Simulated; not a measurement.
TiTe. A set of calculations on one system.

Space group P6_3/mmc; the calculation finds a residual pressure of about 8 GPa at this fixed cell.

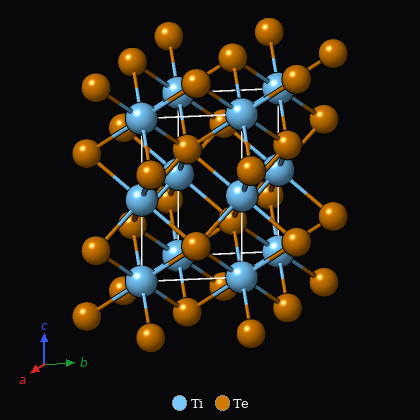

The conventional cell.

Input file:

```
crystal:
  lattice:
    - [3.842, 0.0, 0.0]
    - [-1.921, 3.3272696013, 0.0]
    - [0.0, 0.0, 6.403]
  atoms:
    - { symbol: Ti, position: [0.0, 0.0, 0.0] }
    - { symbol: Ti, position: [0.0, 0.0, 0.5] }
    - { symbol: Te, position: [0.3333333333, 0.6666666667, 0.25] }
    - { symbol: Te, position: [0.6666666667, 0.3333333333, 0.75] }
basis:
  ecutwfc: 420
  fft_grid_basis: typed
kpoints:
  mp_grid: { grid: [9, 9, 6] }
hamiltonian:
  xc: pbe
scf:
  occupations: { method: gaussian, width: 0.05 }
output:
  forces: true
  stress: true
  eigenvalues: true
  bader: true
  write_density: true
  volumetric_format: npy
  elf: true
```

Run with:

```sh
dft run input.yaml --threads 2 --pin off --max-ram 5120MiB --backend cpu --events-out ev --progress --plain --runs-dir out
```

The picture shows the conventional cell (a = 3.84 Å, b = 3.84 Å, c = 6.40 Å, α = 90.00°, β = 90.00°, γ = 120.00°).

These are results of an electronic-structure code, DFT PBE, scalar-relativistic, plane waves, PAW, not measurements.

Core electrons are frozen (PAW), so the maps are meaningful between the atoms, not at the nuclei.

Part 1: Bonding charge

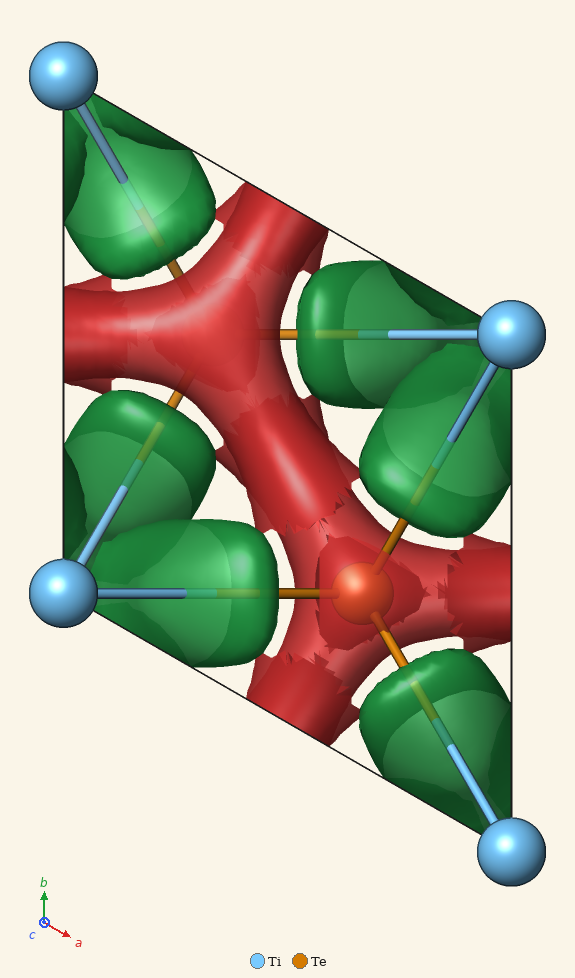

Density of the crystal less the sum of free-atom densities: green surfaces at +0.02 and red ones at −0.02 e/Å³, in the conventional cell seen along the c axis (the regions close to the nuclei are left out). Cores are masked to 1.0 Å (Ti) and 0.9 Å (Te).

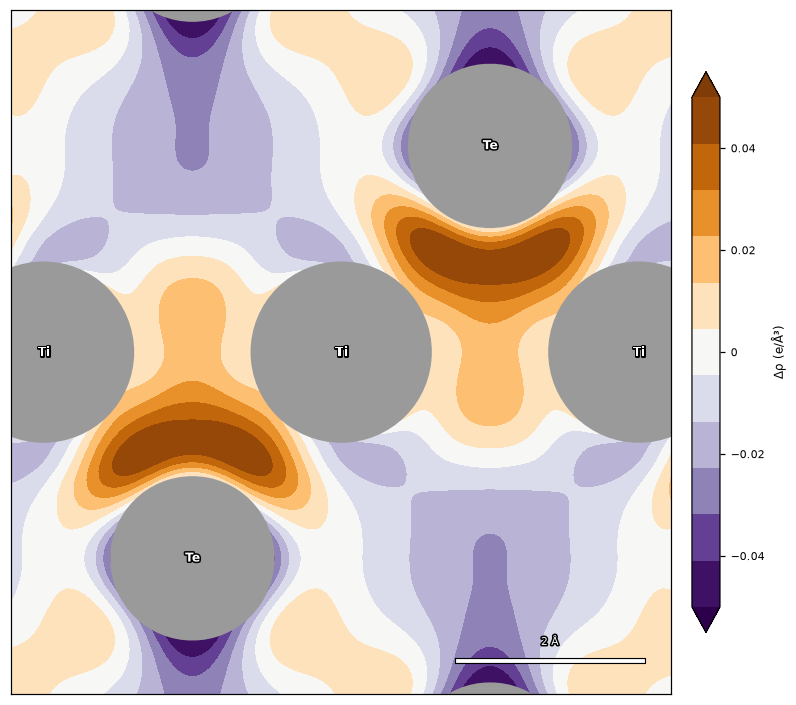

The same field as a map on the (110) plane of the conventional cell, with grey discs over the atomic cores.

Where does charge go when the atoms form this crystal?

Answer. Te–Ti (2.74 Å): Δρ is +0.04 e/Å³ at the midpoint.
Ti–Ti (3.20 Å): Δρ is +0.019 e/Å³ at the midpoint.
Over the whole cell, outside the masked cores, the largest gain, 0.05 e/Å³, lies 1.3 Å from a tellurium nucleus and 1.6 Å from a titanium one, and the largest loss lies at the edge of the masked core of Te.
The rearranged charge, half the integral of |Δρ|, is about 0.15 e an atom.
Bader charges: Ti +1.15 and Te −1.15 e.

Part 2: States by energy

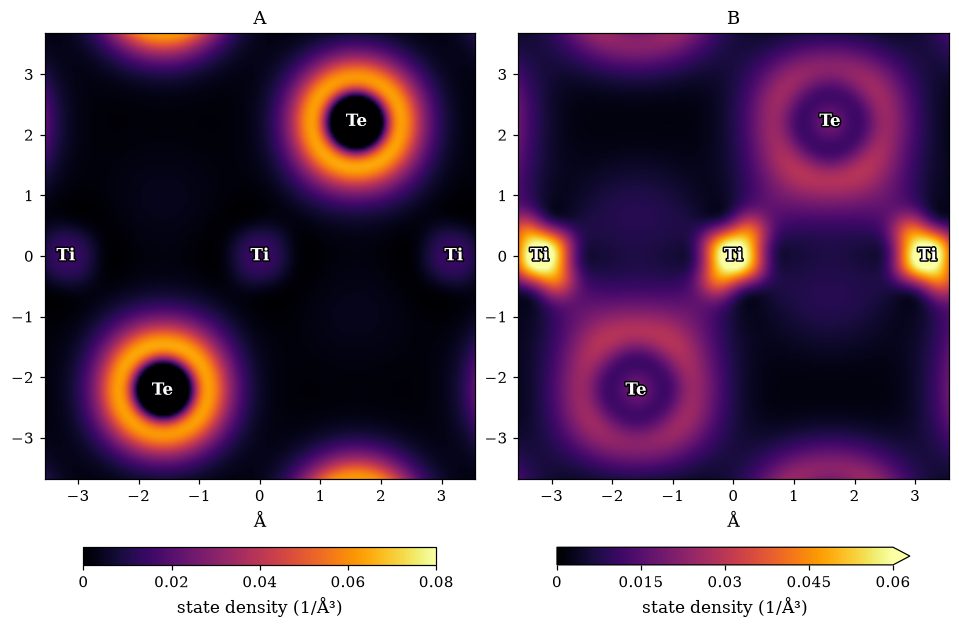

TiTe: densities of the states in two energy windows, on the (110) plane of the conventional cell.

The windows, about the Fermi level, are −14.1 to −12.0 eV and −4.8 to −2.4 eV. Which panel shows which?

Answer. Panel A: −14.1 to −12.0 eV, a separate group of bands (semicore or deep states), mainly Te 5s (80 %) and Ti 4s (10 %).
Panel B: −4.8 to −2.4 eV, the middle third of the occupied valence band, mainly Te 5p (70 %) and Ti 3d (30 %).
The characters are Löwdin shares on a minimal set of atomic orbitals.

Part 3: Change of volume

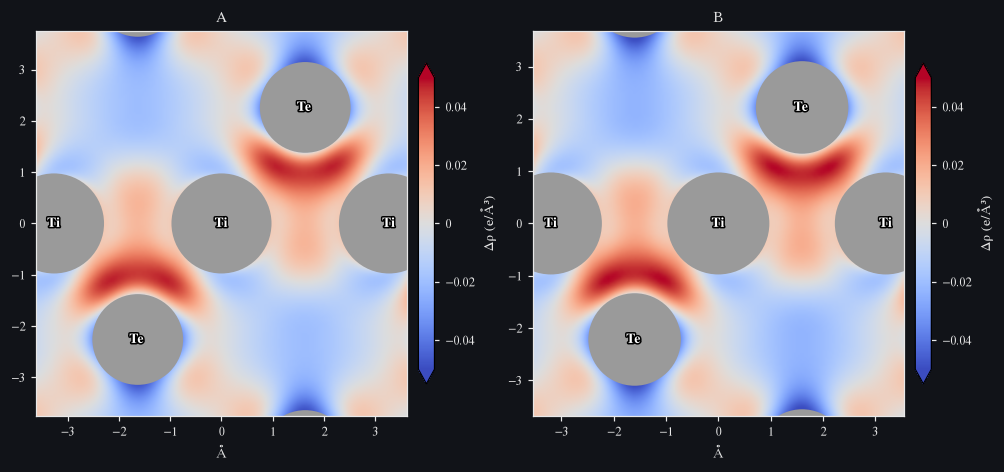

TiTe: deformation density on the (110) plane of the conventional cell at two volumes, with the same fractional coordinates and one colour scale. Grey discs cover the cores. Panel A has 106 % of the volume of panel B.

How do bonds, bonding charge and pressure respond to this change of volume?

Answer. From B to A, Te–Ti goes from 2.74 to 2.79 Å, and Δρ at its midpoint from +0.043 to +0.040 e/Å³.
- The pressure is 7.9 GPa in B and 1.8 GPa in A.
- Bader charges in B: Ti +1.15 and Te −1.15 e; in A: Ti +1.17 and Te −1.17 e.
- The rearranged charge is 0.15 e an atom in B and 0.15 e in A.

Part 4: Another level of theory

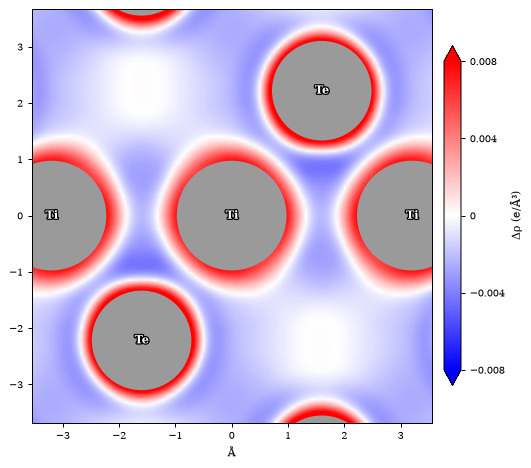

TiTe: difference of two self-consistent densities at the same geometry, ρ(LDA) − ρ(PBE), on the (110) plane of the conventional cell. Grey discs cover the cores, where the PAW densities can't be compared. Cores are masked to 1.0 Å (Ti) and 0.9 Å (Te).

Both runs: unnamed code, scalar-relativistic, plane waves and PAW, same cutoff, k-points and PAW files (made with PBE).

How does the change of level move the electrons?

Answer. Against PBE, and outside the masked cores, the largest gain lies at the edge of the masked core of Te, and the largest loss, 0.004 e/Å³, lies 1.3 Å from a tellurium nucleus and 1.8 Å from a titanium one.
- Bader charges are Ti +1.15 and Te −1.15 e with PBE and Ti +1.07 and Te −1.07 e with LDA.
- At this volume the pressure is 8 GPa with PBE and 1 GPa with LDA.

Part 5: Moving an atom

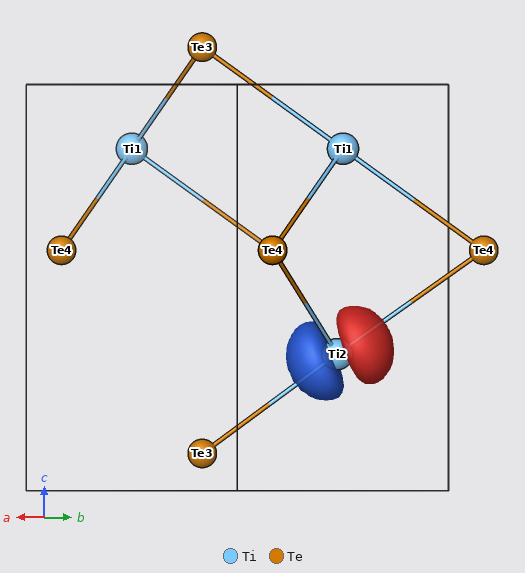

TiTe: one atom of the 4-atom cell (and its periodic copies) was moved a little. Density after less density before, blue at +0.5 and red at −0.5 e/Å³, seen along [110]; cell a = 3.84 Å, b = 3.84 Å, c = 6.40 Å, α = 90.00°, β = 90.00°, γ = 120.00°. The lobes lie largely inside the PAW sphere, where the density is a smoothed one.

Which atom moved, and which way?

Answer. Ti2 moved towards the blue lobe, to the left in the picture. In the run the shift was 0.10 Å roughly along [1 −2 −1] in the axes of the cell drawn.

What restoring force does the calculation give for this move?

Answer. The force on it changes by 0.89 eV/Å along the move, against it: a stiffness of about 8.9 eV/Å² for this sublattice shift.

Part 6: Putting it together

Charge passes from Ti (Pauling electronegativity 1.54) to Te (2.10), the direction that the scale predicts; the Bader charges fall short of whole formal charges, as they usually do. LDA binds more tightly than PBE and wants a smaller cell, which shows in its lower pressure at this volume. The two pressures give a mean stiffness −ΔP/Δln V of about 105 GPa over this range, with the atoms held at their fractional positions.

Run times: 20 s (base cell), 4.6 s (state densities), 18 s (scaled cell), 17 s (LDA) and 45 s (moved atom), on 2 threads of Arm Neoverse V1, on a shared host.
